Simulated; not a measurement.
**Two runs on SrLiH₃**

System: SrLiH₃ (5 atoms in the cell).
Method of the first run: DFT PBE, scalar-relativistic, plane waves, PAW, no spin polarisation.

The structure derives from a Materials Project entry. Text and figures count atoms from 1; the logs count them from 0 in places.

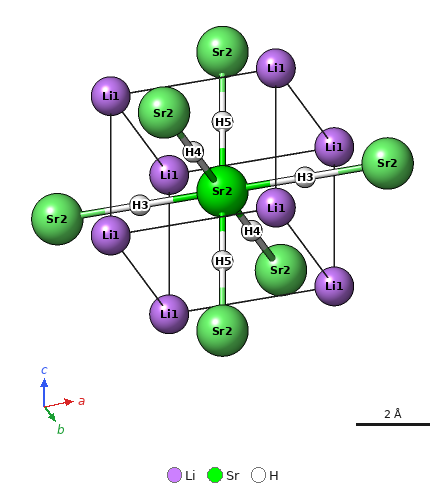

Fig. 1: The structure (ball-and-stick view of the cell of the calculation, seen at an oblique angle; neighbours outside the cell are drawn fainter; atoms are numbered from 1 in the order of the input).

### Input file, the first run
```yaml
crystal:
  lattice:
    - [4.86233055, 0.0, 0.0]
    - [0.0, 4.86233055, 0.0]
    - [0.0, 0.0, 4.39925145]
  atoms:
    - { symbol: Li, position: [0.0, 0.0, 0.0] }
    - { symbol: Sr, position: [0.5, 0.5, 0.5] }
    - { symbol: H, position: [0.0, 0.5, 0.5] }
    - { symbol: H, position: [0.5, 0.0, 0.5] }
    - { symbol: H, position: [0.5, 0.5, 0.0] }
basis:
  ecutwfc: 420
kpoints:
  mp_grid: { grid: [6, 6, 6] }
hamiltonian:
  xc: pbe
scf:
  occupations: { method: gaussian, width: 0.05 }
output:
  forces: true
  stress: true
  eigenvalues: true
```

Command:
```bash
dft run input.yaml --threads 1 --pin off --max-ram 1228MiB --backend cpu --events-out ev --progress --plain --runs-dir out
```

Hardware: 1 thread of an Arm (aarch64) CPU, shared host.

### Output, shortened to warnings, some set-up lines, iterations and results (the first run)
```
Basis set: ecut = 420 eV, 2035 PW (Γ), exchange–correlation on 72×72×60 points (8 copies of the dense FFT grid, shifted against one another)
Symmetry: 16 space group operations
k-points: 40 of 216
Initial density: superposition of atomic densities (neutral atoms: chi_scale 0, normalization atom), corrected by the library's trained network
[...]
SCF iter   1: F=—  HF=-3796.586364 eV  |F-HF|=—  |Δ(HF+E_count)|=         —  Δρ=1.23e-3  dr2=2.52e-3  ethr=1.77e-3  ⟨swp⟩=7.9  Hψ=3993  notcnv=0
SCF iter   2: F=—  HF=-3796.587226 eV  |F-HF|=—  |Δ(HF+E_count)|=   8.63e-4  Δρ=6.68e-4  dr2=7.45e-4  ethr=1.57e-5  ⟨swp⟩=2.5  Hψ=1126  notcnv=0  defer=6
SCF iter   3: F=—  HF=-3796.587754 eV  |F-HF|=—  |Δ(HF+E_count)|=   5.28e-4  Δρ=1.55e-4  dr2=4.69e-5  ethr=4.66e-6  ⟨swp⟩=2.9  Hψ=838  notcnv=0
SCF iter   4: F=—  HF=-3796.587781 eV  |F-HF|=—  |Δ(HF+E_count)|=   2.67e-5  Δρ=3.12e-5  dr2=1.27e-6  ethr=2.93e-7  ⟨swp⟩=2.0  Hψ=610  notcnv=0
SCF iter   5: F=—  HF=-3796.587782 eV  |F-HF|=—  |Δ(HF+E_count)|=   7.61e-7  Δρ=8.70e-6  dr2=1.48e-7  ethr=7.93e-9  ⟨swp⟩=2.0  Hψ=607  notcnv=0
SCF iter   6: F=-3796.587782 eV  HF=-3796.587782 eV  |F-HF|=1.62e-9  |Δ(HF+E_count)|=   7.46e-8  Δρ=1.65e-6  dr2=3.80e-9  ethr=6.25e-10  ⟨swp⟩=6.8  Hψ=2484  notcnv=0
SCF 1 converged in 6 iterations: F = -3796.587782 eV  dr2 = 3.80e-9
SCF converged after 6 iterations
Free energy (F): -3796.587782 eV
Harris-Foulkes:  -3796.587782 eV  (|F-HF|=1.62e-9)
Internal energy: -3796.587782 eV  (E = F + TS)
E sigma→0 (E₀):  -3796.587782 eV
Fermi energy:    1.335084 eV
--- Per-component energies (eV) ---
  E_band       = -250.758825
  E_kinetic    = 304.962493
  E_local      = -1053.321776  (includes V_loc(G=0)·N_el)
  E_nonlocal   = 172.948155
  E_hartree    = 294.340789
  E_xc         = -209.720381
  E_vxc        = -208.859225  (∫ρ·V_xc dr)
  E_paw        = -2716.991853  (= ΣΔE_a)
  E_vpaw       = -55.166009  (= ΣTr[D̂ρ^β])
  E_aug_tail   = -0.003415  (compensation charges beyond the density's cutoff)
  E_ewald      = -588.801795
  E_smearing   = -0.000000  (= −TS)
  E_closure    = -0.000000  (closes the sum)
  Σ components = -3796.587782   (vs F -3796.587782, Δ=0.00e0)
--- Forces (eV/Å), atoms counted from 1 ---
  atom   1  Li    -0.00000000     0.00000000     0.00000000
  atom   2  Sr     0.00000000     0.00000000     0.00000000
  atom   3  H      0.00000000     0.00000000     0.00000000
  atom   4  H      0.00000000     0.00000000     0.00000000
  atom   5  H      0.00000000    -0.00000000     0.00000000
  max |Σ_I F_I| component: 2.10e-30 eV/Å
--- Stress (GPa, compression-positive) ---
       -1.948996       0.000000       0.000000
        0.000000      -1.948996       0.000000
        0.000000       0.000000       2.624282
  P = ⅓ Tr σ = -0.4246 GPa (-4.246 kbar)
```

The second run used a changed input.

### The two runs side by side

| quantity | the first run | the second run |
| --- | --- | --- |
| outcome | converged | converged |
| free energy per atom (eV) | −759.3176 | −759.3149 |
| gap on the mesh (eV) | 1.41 | 2.00 |
| pressure (GPa) | −0.42 | −2.26 |
| volume per atom (Å³) | 20.80 | 22.99 |
| largest force (eV/Å) | 0.000 | 0.000 |
| SCF iterations | 6 | 6 |
| irreducible k-points | 40 | 20 |
| plane waves at Γ | 2035 | 2301 |
| wall time (shared host) | 3.5 s | 2.2 s |

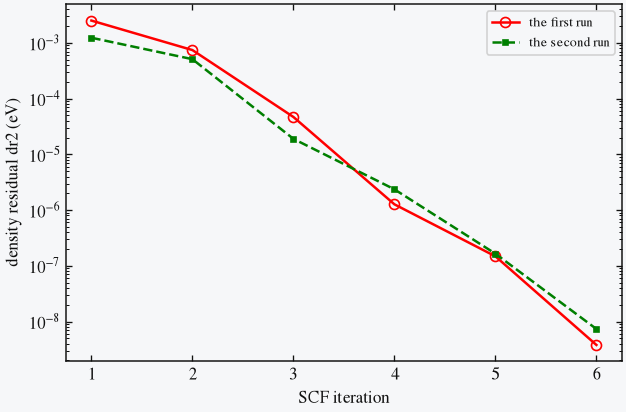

Fig. 2: Convergence of the two runs: density residual dr2 against the SCF iteration. The first run takes 6 iterations in all, and the second run takes 6.

Which change of the input explains these differences?

The change (lines with − go, lines with + come):
```diff
-    - [0.0, 0.0, 4.39925145]
+    - [0.0, 0.0, 4.86233055]
```

With the same functional and potentials, the second run lies 2.7 meV per atom higher. The gap on the mesh goes from 1.41 to 2.00 eV. The pressure goes from −0.42 to −2.26 GPa. The volume per atom goes from 20.80 to 22.99 Å³. The number of SCF iterations is the same. The irreducible k-points go from 40 to 20. The plane waves at Γ go from 2035 to 2301.

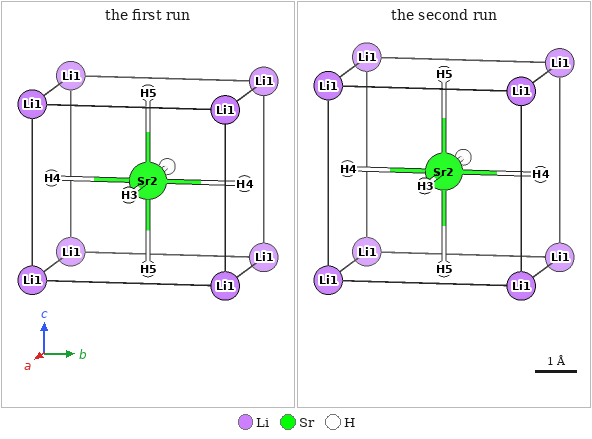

Fig. 3: The two input geometries at one scale (ball-and-stick view of the cell of the calculation, seen slightly off an axis). The atoms keep their places relative to the cell (all moves are under 0.005 Å). Cell: a = b stay at 4.862 Å, c 4.399 → 4.862 Å (+10.5 %). Volume +10.5 %. Among the contacts that change: Sr2–H5 2.200 → 2.431 Å.

### Output, shortened to warnings, some set-up lines, iterations and results (the second run)
```
Basis set: ecut = 420 eV, 2301 PW (Γ), exchange–correlation on 72×72×72 points (8 copies of the dense FFT grid, shifted against one another)
Symmetry: 48 space group operations
k-points: 20 of 216
Initial density: superposition of atomic densities (neutral atoms: chi_scale 0, normalization atom), corrected by the library's trained network
[...]
SCF iter   1: F=—  HF=-3796.571688 eV  |F-HF|=—  |Δ(HF+E_count)|=         —  Δρ=8.82e-4  dr2=1.24e-3  ethr=1.77e-3  ⟨swp⟩=7.8  Hψ=1941  notcnv=0
SCF iter   2: F=—  HF=-3796.573405 eV  |F-HF|=—  |Δ(HF+E_count)|=   1.72e-3  Δρ=5.27e-4  dr2=5.11e-4  ethr=7.73e-6  ⟨swp⟩=3.2  Hψ=652  notcnv=0  defer=1
SCF iter   3: F=—  HF=-3796.574305 eV  |F-HF|=—  |Δ(HF+E_count)|=   8.99e-4  Δρ=1.18e-4  dr2=1.90e-5  ethr=3.20e-6  ⟨swp⟩=2.5  Hψ=405  notcnv=0
SCF iter   4: F=—  HF=-3796.574304 eV  |F-HF|=—  |Δ(HF+E_count)|=   2.78e-7  Δρ=2.63e-5  dr2=2.36e-6  ethr=1.19e-7  ⟨swp⟩=2.1  Hψ=312  notcnv=0
SCF iter   5: F=—  HF=-3796.574305 eV  |F-HF|=—  |Δ(HF+E_count)|=   1.06e-6  Δρ=1.05e-5  dr2=1.65e-7  ethr=1.47e-8  ⟨swp⟩=2.0  Hψ=300  notcnv=0
SCF iter   6: F=-3796.574305 eV  HF=-3796.574305 eV  |F-HF|=1.74e-9  |Δ(HF+E_count)|=   7.63e-8  Δρ=1.75e-6  dr2=7.35e-9  ethr=6.25e-10  ⟨swp⟩=6.5  Hψ=1216  notcnv=0
SCF 1 converged in 6 iterations: F = -3796.574305 eV  dr2 = 7.35e-9
SCF converged after 6 iterations
Free energy (F): -3796.574305 eV
Harris-Foulkes:  -3796.574305 eV  (|F-HF|=1.74e-9)
Internal energy: -3796.574305 eV  (E = F + TS)
E sigma→0 (E₀):  -3796.574305 eV
Fermi energy:    0.869120 eV
--- Per-component energies (eV) ---
  E_band       = -259.919064
  E_kinetic    = 302.166345
  E_local      = -1077.288004  (includes V_loc(G=0)·N_el)
  E_nonlocal   = 172.554928
  E_hartree    = 302.605467
  E_xc         = -208.697747
  E_vxc        = -207.495331  (∫ρ·V_xc dr)
  E_paw        = -2716.896392  (= ΣΔE_a)
  E_vpaw       = -55.064421  (= ΣTr[D̂ρ^β])
  E_aug_tail   = -0.003189  (compensation charges beyond the density's cutoff)
  E_ewald      = -571.015713
  E_smearing   = -0.000000  (= −TS)
  E_closure    = 0.000000  (closes the sum)
  Σ components = -3796.574305   (vs F -3796.574305, Δ=0.00e0)
--- Forces (eV/Å), atoms counted from 1 ---
  atom   1  Li    -0.00000000     0.00000000     0.00000000
  atom   2  Sr     0.00000000     0.00000000    -0.00000000
  atom   3  H      0.00000000    -0.00000000     0.00000000
  atom   4  H      0.00000000    -0.00000000     0.00000000
  atom   5  H      0.00000000    -0.00000000     0.00000000
  max |Σ_I F_I| component: 1.68e-30 eV/Å
--- Stress (GPa, compression-positive) ---
       -2.263955       0.000000       0.000000
        0.000000      -2.263955       0.000000
        0.000000       0.000000      -2.263955
  P = ⅓ Tr σ = -2.2640 GPa (-22.640 kbar)
```
